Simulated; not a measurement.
# Calculations on AlIr

**1. One mode**

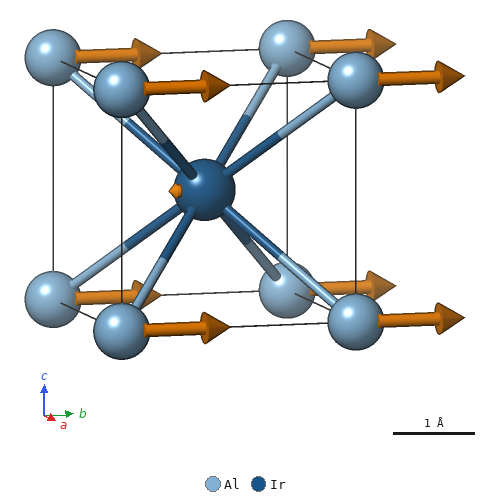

One vibrational mode of solid AlIr at the zone centre. The orange arrows are the displacements of the atoms (eigenvector over the root of the mass), of arbitrary overall length and sign. The picture is a ball-and-stick view of the cell of the calculation, seen slightly off an axis.

Theory: DFT PBE, scalar-relativistic, plane waves, PAW. (plane-wave cutoff 420 eV; k-point mesh 14 × 14 × 14; occupations fermi dirac; smearing width 0.15 eV; no spin polarisation)

The frequencies depend somewhat on the k-mesh and the smearing.

**What mode is this, and where does it lie in the spectrum?**

This is the T₁u mode (triply degenerate; one member of the set is drawn) at 278 cm⁻¹, the only optical level, infrared-active by symmetry. The Al sublattice moves against the Ir sublattice, along b; the kinetic energy is shared as Al 88 %, Ir 12 %. In this calculation the crystal has no gap, so free carriers would screen its infrared response.

**2. One mode**

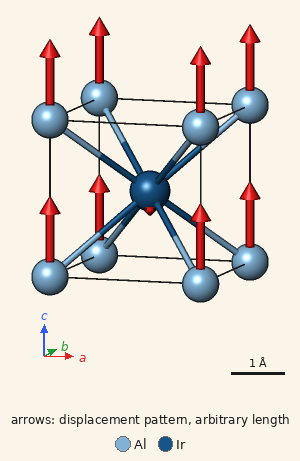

One vibrational mode of solid AlIr relaxed at 5 GPa at the zone centre. The red arrows give the relative displacements of the atoms. The picture is a ball-and-stick view of the cell of the calculation, seen slightly off an axis.

All numbers below come from DFT PBE, scalar-relativistic, plane waves, PAW.

Input
```yaml
crystal:
  lattice:
    - [2.9957800614, 0.0, 0.0]
    - [0.0, 2.9957800614, 0.0]
    - [0.0, 0.0, 2.9957800614]
  atoms:
    - { symbol: Al, position: [0.0, 0.0, 0.0] }
    - { symbol: Ir, position: [0.5, 0.5, 0.5] }
basis:
  ecutwfc: 420
kpoints:
  mp_grid: { grid: [14, 14, 14] }
hamiltonian:
  xc: pbe
scf:
  occupations: { method: fermi_dirac, width: 0.15 }
output:
  eigenvalues: true
phonons:
  method: dfpt
  eigenvectors: true
```

The frequencies depend somewhat on the k-mesh and the smearing.

Q: Give the symmetry, activity and frequency of this mode.

A: This is the T₁u mode (triply degenerate; one member of the set is drawn) at 292 cm⁻¹, the only optical level, infrared-active by symmetry. The Al sublattice moves against the Ir sublattice, along c; the kinetic energy is shared as Al 88 %, Ir 12 %. In this calculation the crystal has no gap, so free carriers would screen its infrared response.

**3. Softest mode**

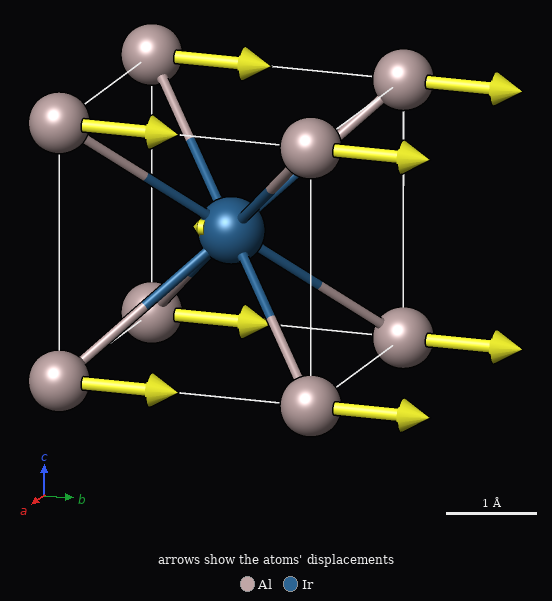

The lowest optical mode of a crystal of AlIr at 0.98 times its rest volume, space group Pm-3m (No. 221), at the zone centre. The yellow arrows give the relative displacements of the atoms. Style: ball-and-stick. Shown: the cell of the calculation, slightly off an axis.

Computed with DFT PBE, scalar-relativistic, plane waves, PAW. (plane-wave cutoff 420 eV; k-point mesh 14 × 14 × 14; occupations fermi dirac; smearing width 0.15 eV; no spin polarisation)

The frequencies depend somewhat on the k-mesh and the smearing.

Question: Is this crystal at a minimum with respect to the drawn distortion?

Answer: Yes: this softest mode has a real frequency, and so have all others here. That speaks for this wave vector alone: the rest of the zone isn't judged here. This is the T₁u mode (triply degenerate; one member of the set is drawn) at 292 cm⁻¹, the only optical level, infrared-active by symmetry. The Al sublattice moves against the Ir sublattice, along b; the kinetic energy is shared as Al 88 %, Ir 12 %. In this calculation the crystal has no gap, so free carriers would screen its infrared response.

**4. Softest mode**

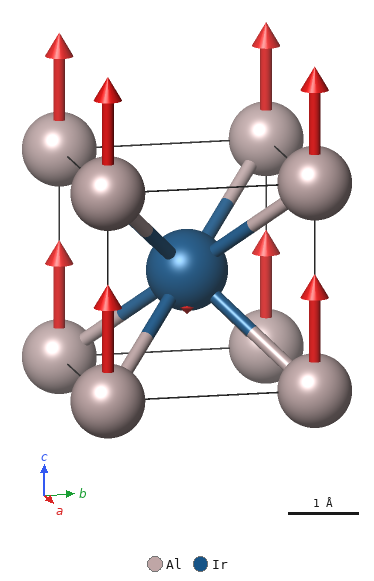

The lowest optical mode of crystalline AlIr at 1.02 times its rest volume, space group Pm-3m (No. 221), at the zone centre. Displacements are drawn as red arrows; their common scale and sign are arbitrary. A ball-and-stick model of the cell of the calculation, seen slightly off an axis.

These are results of an electronic-structure code, DFT PBE, scalar-relativistic, plane waves, PAW, not measurements.

The input:
```yaml
crystal:
  lattice:
    - [3.0367043332, 0.0, 0.0]
    - [0.0, 3.0367043332, 0.0]
    - [0.0, 0.0, 3.0367043332]
  atoms:
    - { symbol: Al, position: [0.0, 0.0, 0.0] }
    - { symbol: Ir, position: [0.5, 0.5, 0.5] }
basis:
  ecutwfc: 420
kpoints:
  mp_grid: { grid: [14, 14, 14] }
hamiltonian:
  xc: pbe
scf:
  occupations: { method: fermi_dirac, width: 0.15 }
output:
  eigenvalues: true
phonons:
  method: dfpt
  eigenvectors: true
```

The frequencies depend somewhat on the k-mesh and the smearing.

**Is this crystal at a minimum with respect to the drawn distortion?**

Yes: this softest mode has a real frequency, and so have all others here. That speaks for this wave vector alone: the rest of the zone isn't judged here. This is the T₁u mode (triply degenerate; one member of the set is drawn) at 264 cm⁻¹, the only optical level, infrared-active by symmetry. The Al sublattice moves against the Ir sublattice, along c; the kinetic energy is shared as Al 88 %, Ir 12 %. In this calculation the crystal has no gap, so free carriers would screen its infrared response.

Timing: 4 timed runs behind this (PBE phonon) needed 16 to 18 s of wall time each, on one thread (processor not recorded). The program was a development build.
